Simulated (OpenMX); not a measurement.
**A series of single points on NaCl**

System: NaCl (2 atoms in the cell).
Method: Kohn-Sham DFT of a periodic cell, PBE, OpenMX 2013 PBE set, no spin polarisation (OpenMX 3.8.5).

The 7 runs differ only in the geometry, by an even scaling of the cell at fixed fractional positions. The structure derives from a Materials Project entry.

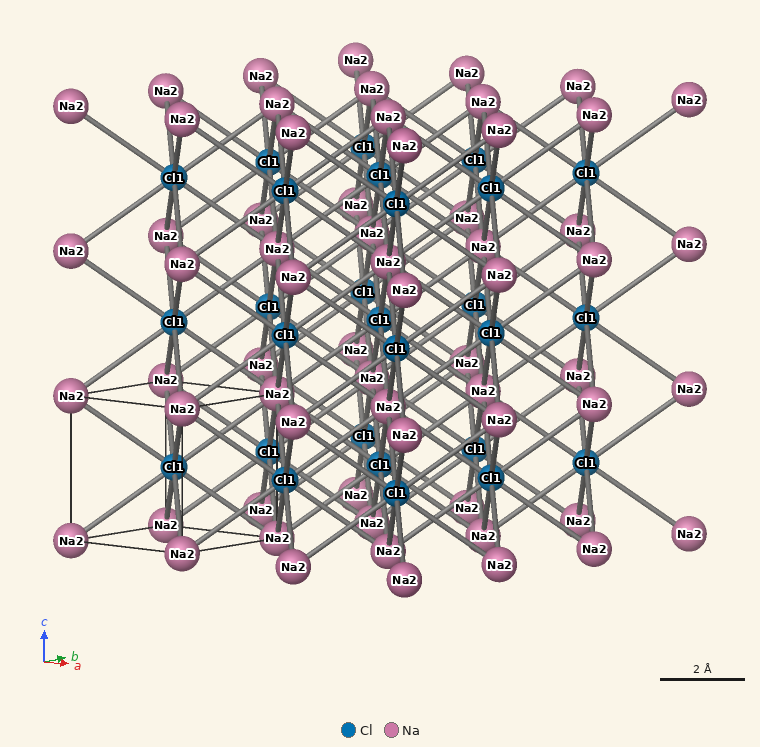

Figure 1. The structure of run 4 (ball-and-stick view of the cell of the calculation, repeated 3 × 3 × 3, seen at an oblique angle; atoms are numbered from 1 in the order of the input).

## Input of run 4
```
System.CurrrentDirectory             ./
System.Name                          NaCl
DATA.PATH                            ./DFT_DATA13
level.of.stdout                      1
level.of.fileout                     1
Species.Number                       2
<Definition.of.Atomic.Species
  Cl  Cl7.0-s2p2d1f1         Cl_PBE13
  Na  Na9.0-s3p2d1           Na_PBE13
Definition.of.Atomic.Species>

Atoms.Number                         2
Atoms.SpeciesAndCoordinates.Unit     FRAC
<Atoms.SpeciesAndCoordinates
    1  Cl    0.5000000000    0.5000000000    0.5000000000   3.500  3.500
    2  Na    0.0000000000    0.0000000000    0.0000000000   4.500  4.500
Atoms.SpeciesAndCoordinates>

Atoms.UnitVectors.Unit               Ang
<Atoms.UnitVectors
     3.5021900000    0.0000000000    0.0000000000
     0.0000000000    3.5021900000    0.0000000000
     0.0000000000    0.0000000000    3.5021900000
Atoms.UnitVectors>

scf.XcType                           GGA-PBE
scf.SpinPolarization                 off
scf.ElectronicTemperature            580.226
scf.energycutoff                     500.0
scf.maxIter                          100
scf.EigenvalueSolver                 band
scf.Kgrid                            9 9 9
scf.Mixing.Type                      rmm-diisk
scf.Init.Mixing.Weight               0.05
scf.Min.Mixing.Weight                0.001
scf.Max.Mixing.Weight                0.3
scf.Mixing.History                   25
scf.Mixing.StartPulay                8
scf.criterion                        1.0e-8
scf.stress.tensor                    on
MD.Type                              nomd
```

Command:
```bash
openmx NaCl.dat -nt 1 > NaCl.std
```

Run 2 has the same physical settings and fractional positions; its lattice vectors (Å) are:
```
   3.454857    0.000000    0.000000
   0.000000    3.454857    0.000000
   0.000000    0.000000    3.454857
```

## Results, with one run withheld

```tsv
run	volume per atom (Å³)	free energy per atom, from the lowest run given (meV)	gap on the mesh (eV)
1	20.189	9.68	4.55
2	20.619	?	?
3	21.048	1.61	4.38
4	21.478	0.12	4.30
5	21.907	0.00	4.22
6	22.337	1.24	4.16
7	22.766	3.65	4.09
```

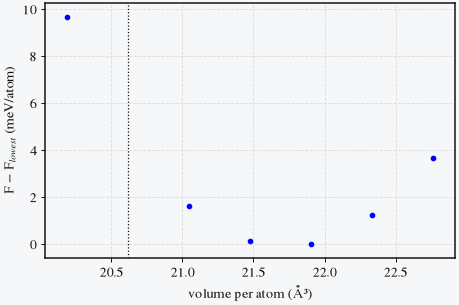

Figure 2. Free energy per atom of the runs given; the dotted line marks run 2.

Estimate the energy of run 2 from the others.

A cubic polynomial in V^(−2/3) (the Birch–Murnaghan form), fitted to the 6 runs given, misses them by at most 0.03 meV per atom. With x = V^(−2/3) − 0.12896 Å⁻², it reads F = −0.063661 + 231.61 x + 2.3851e+05 x² + 1.6927e+05 x³ (meV per atom). At run 2 it gives 4.76 meV per atom, and the run itself gives 4.71. The fit has its minimum at 21.716 Å³ per atom, where V d²F/dV² gives 25.8 GPa: the bulk modulus at this level, since symmetry fixes the shape and the positions. The gap on the mesh goes, without turning, from 4.55 eV in run 1 to 4.09 eV in run 7; run 2 has 4.46 eV. These are gaps of this functional on this mesh, which can miss the band edges; they aren't the measured gap.

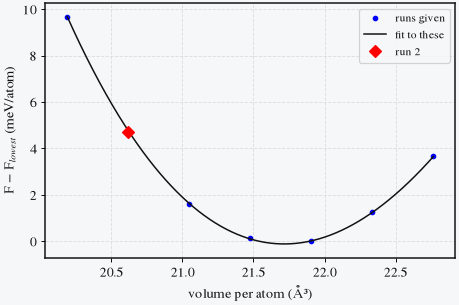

Figure 3. The fit and the withheld run.

## Some lines of the output (run 2)
```
[...]
  Cell_Volume =    278.283111916809 (Bohr^3)
        Total energy (Hartree) at MD = 1
   kloop=0
   kloop=1
   kloop=364
```

Notes: With a small basis of atomic orbitals these values can differ much from converged plane-wave results.

Cost: 7 timed runs behind this (PBE single point; inputs of 2 atoms) took 1.9 to 2.2 min of wall time each (median 2 min), on one thread of Arm Neoverse V2. The hosts were shared with other jobs.
